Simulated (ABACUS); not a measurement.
# WN2 (P-6m2) in ABACUS: reference runs

How does WN2 come out in PBEsol? The cell is run as given.

All numbers are computed with ABACUS 3.10.1; they aren't measurements. Logs are shortened: lines on timing, memory, paths and dates and some standing lists are left out, and cuts for length are marked.

## (1) Starting point

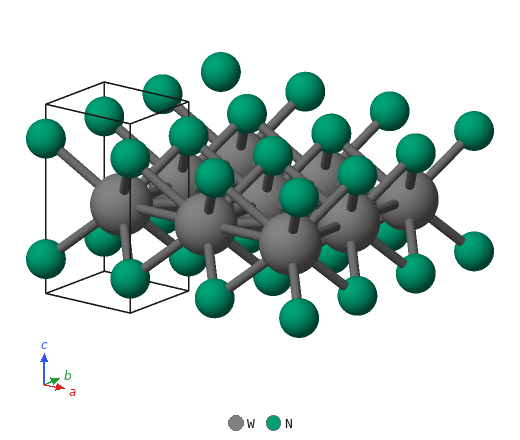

The structure, seen slightly off an axis (tungsten grey, nitrogen teal).

The cell comes from a database or a generator and needn't be the stable form of this composition.

## (2) Single point, PBEsol

File INPUT:

```
INPUT_PARAMETERS
suffix              WN2
calculation         scf
basis_type          pw
pseudo_dir          ./
symmetry            1
dft_functional      pbesol
ecutwfc             84
pseudo_rcut         7
nspin               1
nbands              16
ks_solver           dav
smearing_method     fd
smearing_sigma      0.00367493
scf_thr             1e-08
scf_nmax            100
mixing_type         broyden
mixing_beta         0.7
cal_force           1
cal_stress          1
out_chg             1
out_pot             2
out_elf             1
```

File STRU:

```
ATOMIC_SPECIES
W 183.8400 W.upf
N 14.0070 N.upf

LATTICE_CONSTANT
1.8897261246

LATTICE_VECTORS
2.9164117219 0.0000000000 0.0000000000
-1.4582058609 2.5256866390 0.0000000000
0.0000000000 0.0000000000 3.9011087300

ATOMIC_POSITIONS
Direct

W
0.0
1
0.6666666667 0.3333333333 0.5000000000 1 1 1

N
0.0
2
0.0000000000 0.0000000000 0.1817509600 1 1 1
0.0000000000 0.0000000000 0.8182490400 1 1 1
```

File KPT:

```
K_POINTS
0
Gamma
10 10 7 0 0 0
```

Potentials or basis: PseudoDojo NC SR 0.4.1 PBEsol standard, plane waves.

Launch:

```console
OMP_NUM_THREADS=1 mpirun -np 4 abacus > log
```

running log:

```text
ABACUS v3.10.1

               Atomic-orbital Based Ab-initio Computation at UStc

 ------------------------------------------------------------------------------------

 READING GENERAL INFORMATION
                           global_out_dir = OUT.WN2/
                           global_in_card = INPUT
                               pseudo_dir = ./
                              orbital_dir =
                                    DSIZE = 4
                                    GSIZE = 1

 READING UNITCELL INFORMATION
                                    ntype = 2
                  lattice constant (Bohr) = 1.88973
              lattice constant (Angstrom) = 1

 READING ATOM TYPE 1
                               atom label = W
                      L=0, number of zeta = 1
                      L=1, number of zeta = 1
                      L=2, number of zeta = 1
             number of atom for this type = 1

 READING ATOM TYPE 2
                               atom label = N
                      L=0, number of zeta = 1
                      L=1, number of zeta = 1
                      L=2, number of zeta = 1
             number of atom for this type = 2

                        TOTAL ATOM NUMBER = 3
DIRECT COORDINATES
    atom                   x                   y                   z     mag                  vx                  vy                  vz
taud_W1            0.6666666667        0.3333333333        0.5000000000  0.0000        0.0000000000        0.0000000000        0.0000000000
taud_N1            0.0000000000        0.0000000000        0.1817509600  0.0000        0.0000000000        0.0000000000        0.0000000000
taud_N2            0.0000000000        0.0000000000        0.8182490400  0.0000        0.0000000000        0.0000000000        0.0000000000

                          Volume (Bohr^3) = 193.916
                             Volume (A^3) = 28.7353

 Lattice vectors: (Cartesian coordinate: in unit of a_0)
             +2.91641                  +0                  +0
             -1.45821            +2.52569                  +0
                   +0                  +0            +3.90111
 Reciprocal vectors: (Cartesian coordinate: in unit of 2 pi/a_0)
            +0.342887           +0.197966                  -0
                   -0           +0.395932                  -0
                   +0                  -0           +0.256337
 The esolver type has been set to : ksdft_pw

                PAO radial cut off (Bohr) = 7

 Read in pseudopotential file is W.upf
                     pseudopotential type = NC
          exchange-correlation functional = PBESOL
                 nonlocal core correction = 1
                        valence electrons = 14
                                     lmax = 3
                           number of zeta = 4
                     number of projectors = 8
                           L of projector = 0
                           L of projector = 0
                           L of projector = 1
                           L of projector = 1
                           L of projector = 2
                           L of projector = 2
                           L of projector = 3
                           L of projector = 3
                PAO radial cut off (Bohr) = 7

 Read in pseudopotential file is N.upf
                     pseudopotential type = NC
          exchange-correlation functional = PBESOL
                 nonlocal core correction = 1
                        valence electrons = 5
                                     lmax = 1
                           number of zeta = 2
                     number of projectors = 4
                           L of projector = 0
                           L of projector = 0
                           L of projector = 1
                           L of projector = 1
     initial pseudo atomic orbital number = 18

 SETUP THE ELECTRONS NUMBER
             electron number of element W = 14
       total electron number of element W = 14
             electron number of element N = 5
       total electron number of element N = 10
            AUTOSET number of electrons:  = 24
                           occupied bands = 12
                                   NBANDS = 16
                                   NLOCAL = 27

%%%%%%%%%%%%%%%%%%%%%%%%%%%%%%%%%%%%%%%%%%%%%%%%%%%%%%%%%%%%%%%%%%%%%%%%%%%%%%%%%%%%%%%%%%%%%%%%%%%%%%%%%%
 Warning: the number of valence electrons in pseudopotential > 6 for W: [Xe] 4f14 5d4 6s2
 Pseudopotentials with additional electrons can yield (more) accurate outcomes, but may be less efficient.
 If you're confident that your chosen pseudopotential is appropriate, you can safely ignore this warning.
%%%%%%%%%%%%%%%%%%%%%%%%%%%%%%%%%%%%%%%%%%%%%%%%%%%%%%%%%%%%%%%%%%%%%%%%%%%%%%%%%%%%%%%%%%%%%%%%%%%%%%%%%%

 SETUP THE PLANE WAVE BASIS
 energy cutoff for charge/potential (unit:Ry) = 336
            fft grid for charge/potential = [ 36, 36, 45 ]
                        fft grid division = [ 1, 1, 1 ]
        big fft grid for charge/potential = [ 36, 36, 45 ]
                                     nbxx = 15552
                                     nrxx = 15552

 SETUP PLANE WAVES FOR CHARGE/POTENTIAL
                    number of plane waves = 20149
                         number of sticks = 703

 PARALLEL PW FOR CHARGE/POTENTIAL
     PROC   COLUMNS(POT)             PW
        1            176           5038
        2            176           5038
        3            176           5038
        4            175           5035
 --------------- sum -------------------
        4            703          20149
                            number of |g| = 914
                                  max |g| = 30.3885
                                  min |g| = 0.156762

[... 29 lines left out ...]
                                C/A RATIO = 1.33764
Original cell was already a primitive cell.
                        ROTATION MATRICES = 24
              PURE POINT GROUP OPERATIONS = 12
                   SPACE GROUP OPERATIONS = 12
                                       C2 = 3
                                       C3 = 2
                                       C4 = 0
                                       C6 = 0
                                       S1 = 4
                                       S3 = 2
                                       S4 = 0
                                       S6 = 0
                              POINT GROUP = D_3h
                                       C2 = 3
                                       C3 = 2
                                       C4 = 0
                                       C6 = 0
                                       S1 = 4
                                       S3 = 2
                                       S4 = 0
                                       S6 = 0
               POINT GROUP IN SPACE GROUP = D_3h

 SETUP K-POINTS
                                    nspin = 1
                   Input type of k points = Monkhorst-Pack(Gamma)
                                   nkstot = 700
                       right hand lattice = 1
(for reciprocal lattice: )
                             BRAVAIS TYPE = 4
                     BRAVAIS LATTICE NAME = 04. Hexagonal cell
                                    ibrav = 4
                       right hand lattice = 1
(for k-lattice: )
                             BRAVAIS TYPE = 4
                     BRAVAIS LATTICE NAME = 04. Hexagonal cell
                                    ibrav = 4
                       right hand lattice = 1
                        ROTATION MATRICES = 24
                               nkstot_ibz = 56
K-POINTS REDUCTION ACCORDING TO SYMMETRY
     IBZ    DIRECT_X    DIRECT_Y    DIRECT_Z  WEIGHT  ibz2bz
       1  0.00000000  0.00000000  0.00000000  0.0014       0
       2 -0.10000000  0.10000000  0.00000000  0.0086       1
       3 -0.20000000  0.20000000  0.00000000  0.0086       2
       4 -0.30000000  0.30000000  0.00000000  0.0086       3
       5 -0.40000000  0.40000000  0.00000000  0.0086       4
       6  0.50000000  0.50000000  0.00000000  0.0043       5
[... 22 lines left out ...]
      29  0.00000000  0.00000000  0.28571429  0.0029     200
      30 -0.10000000  0.10000000  0.28571429  0.0171     201
[... 26 further k points ...]

                               nkstot now = 56
[... K-POINTS DIRECT COORDINATES: 56 rows ...]

           k-point number in this process = 56
       minimum distributed K point number = 56
[... stars of the k points ...]

[... K-POINTS CARTESIAN COORDINATES: 56 rows ...]

[... K-POINTS DIRECT COORDINATES: 56 rows ...]

 SETUP PLANE WAVES FOR WAVE FUNCTIONS
     energy cutoff for wavefunc (unit:Ry) = 84
              fft grid for wave functions = [ 36, 36, 45 ]
                    number of plane waves = 3607
                         number of sticks = 223

 PARALLEL PW FOR WAVE FUNCTIONS
     PROC   COLUMNS(POT)             PW
        1             55            901
        2             55            901
        3             57            903
        4             56            902
 --------------- sum -------------------
        4            223           3607

 SETUP NONLOCAL PSEUDOPOTENTIALS IN PLANE WAVE BASIS
 W non-local projectors:
 projector 1 L=0
 projector 2 L=0
 projector 3 L=1
 projector 4 L=1
 projector 5 L=2
 projector 6 L=2
 projector 7 L=3
 projector 8 L=3
 N non-local projectors:
 projector 1 L=0
 projector 2 L=0
 projector 3 L=1
 projector 4 L=1
      TOTAL NUMBER OF NONLOCAL PROJECTORS = 48

 Init Non-Local PseudoPotential table :
 Init Non-Local-Pseudopotential done.

                                     npwx = 625

 Make real space PAO into reciprocal space.
       max mesh points in Pseudopotential = 701
     dq(describe PAO in reciprocal space) = 0.01
                                    max q = 1104

 number of pseudo atomic orbitals for W is 4
WARNING: norm of atomic wavefunction # 3 of atomic type W is 0.999353, renormalized
WARNING: norm of atomic wavefunction # 4 of atomic type W is 0.996494, renormalized

 number of pseudo atomic orbitals for N is 2
WARNING: norm of atomic wavefunction # 2 of atomic type N is 0.999902, renormalized

 -------------------------------------------
 SELF-CONSISTENT
 -------------------------------------------
                                 init_chg = atomic

 PW ALGORITHM --------------- ION=   1  ELEC=   1--------------------------------

 Density error is 0.492140281778
                          Error Threshold = 0.01
----------------------------------------------------------
     Energy           Rydberg                 eV
----------------------------------------------------------
 E_KohnSham     -192.8953821342      -2624.4763149130
 E_Harris       -193.8584062852      -2637.5789306777
 E_Fermi        1.3100822499         17.8245834475
----------------------------------------------------------
[... 75 lines left out ...]
 Density error is 2.43712407479e-09
                          Error Threshold = 1.18167288817e-10
----------------------------------------------------------
     Energy           Rydberg                 eV
----------------------------------------------------------
 E_KohnSham     -193.1100762191      -2627.3973777946
 E_KS(sigma->0) -193.1100762187      -2627.3973777886
 E_Harris       -193.1098124231      -2627.3937886652
 E_band         -6.7248230967        -91.4959121570
 E_one_elec     -23.7114966248       -322.6114622047
 E_Hartree      26.6743793174        362.9235493299
 E_xc           -45.0525232543       -612.9710255363
 E_Ewald        -151.0204356565      -2054.7384393714
 E_entropy(-TS) -0.0000000009        -0.0000000121
 E_descf        0.0000000000         0.0000000000
 E_exx          0.0000000000         0.0000000000
 E_Fermi        1.3245034603         18.0207940805
----------------------------------------------------------

 charge density convergence is achieved
 final etot is -2627.3973778 eV
 EFERMI = 18.020794081 eV
The vacuum level is 14.603811245 eV

 STATE ENERGY(eV) AND OCCUPATIONS    NSPIN == 1
 1/56 kpoint (Cartesian) = 0.0000 0.0000 0.0000 (614 pws)
       1       -57.2408     0.00285714
       2       -21.4463     0.00285714
       3       -21.2258     0.00285714
       4       -21.2258     0.00285714
       5       -3.18990     0.00285714
       6        5.63233     0.00285714
[... 8 lines left out ...]
      15        20.9926    4.39653e-29
      16        21.7955    4.66649e-36
[... 76 lines left out ...]
       3       -21.4165     0.00857143
       4       -21.2845     0.00857143
       5       -1.76515     0.00857143
       6        4.51637     0.00857143
[... 8 lines left out ...]
      15        22.8626    7.54316e-45
      16        24.8311    6.01655e-62

[... levels at 50 further k points ...]

------------------------------------------------------------------------------------------
 TOTAL-FORCE (eV/Angstrom)
------------------------------------------------------------------------------------------
                        W1         0.0000000000         0.0000000000         0.0000000000
                        N1         0.0000000000         0.0000000000         0.1360428036
                        N2         0.0000000000         0.0000000000        -0.1360428036
------------------------------------------------------------------------------------------

----------------------------------------------------------------
 TOTAL-STRESS (KBAR)
----------------------------------------------------------------
       -59.9764385262         0.0000000012        -0.0000000000
         0.0000000012       -59.9764385290        -0.0000000000
        -0.0000000000        -0.0000000000       -45.6431075584
----------------------------------------------------------------
 TOTAL-PRESSURE: -55.198662 KBAR

 --------------------------------------------
 !FINAL_ETOT_IS -2627.3973777946343944 eV
 --------------------------------------------
```

Run time: 9.2 s. Hardware: 4 MPI ranks of Intel Xeon 6975P-C (Granite Rapids), shared host; peak memory 0.28 GiB.

Results:

- Free energy: -2627.3974 eV
- Pressure: -5.5 GPa
- Largest force: 0.136 eV/Å
- Band gap on the k mesh: 1.57 eV, direct

Forces in eV/Å, atoms in the order of the input:
```
W    0.000  0.000  0.000
N    0.000  0.000  0.136
N    0.000  0.000 -0.136
```

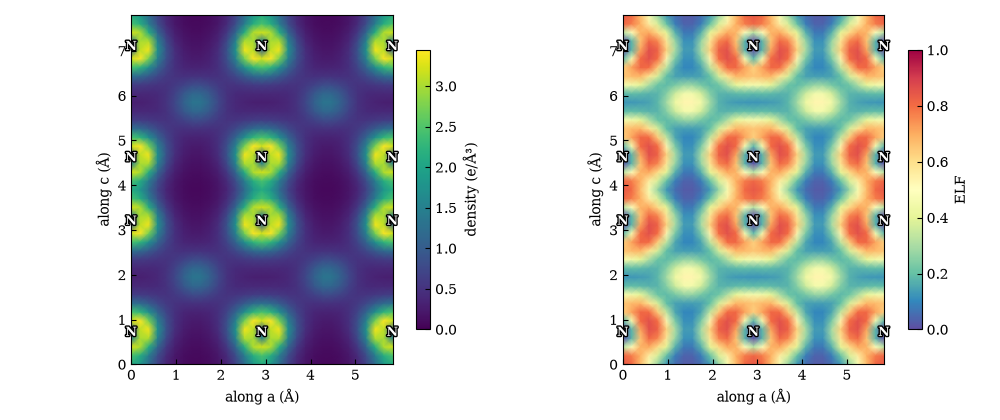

Density (left) and ELF (right) in the ac plane at y = 0.000 (fractional), which holds N. Only atoms in the plane are labelled. Both are smooth pseudo-fields of the valence electrons: close to the nuclei they are not physical.

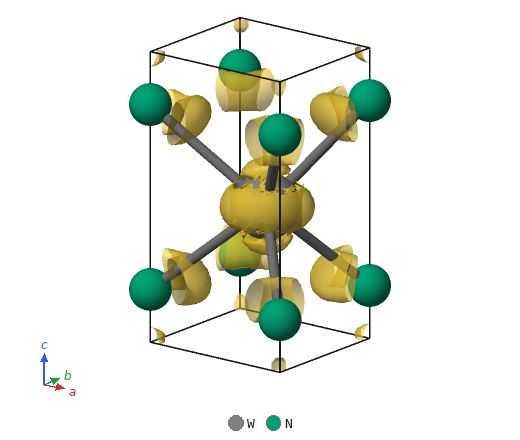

Surface of ELF = 0.81, just under the lower of the main maxima, in one cell; it is cut at the cell's faces.

Maxima of ELF: 0.87 beside N, off the lines to its neighbours, 0.7 Å from N; 0.87 in the shell around N, 0.6 Å from N; 0.84 on the N–N line, 0.7 Å from N.

Caveat: spin-orbit coupling is left out, which moves the levels of the heavy elements; an odd mesh through Γ misses points on the zone boundary, where band edges often lie.
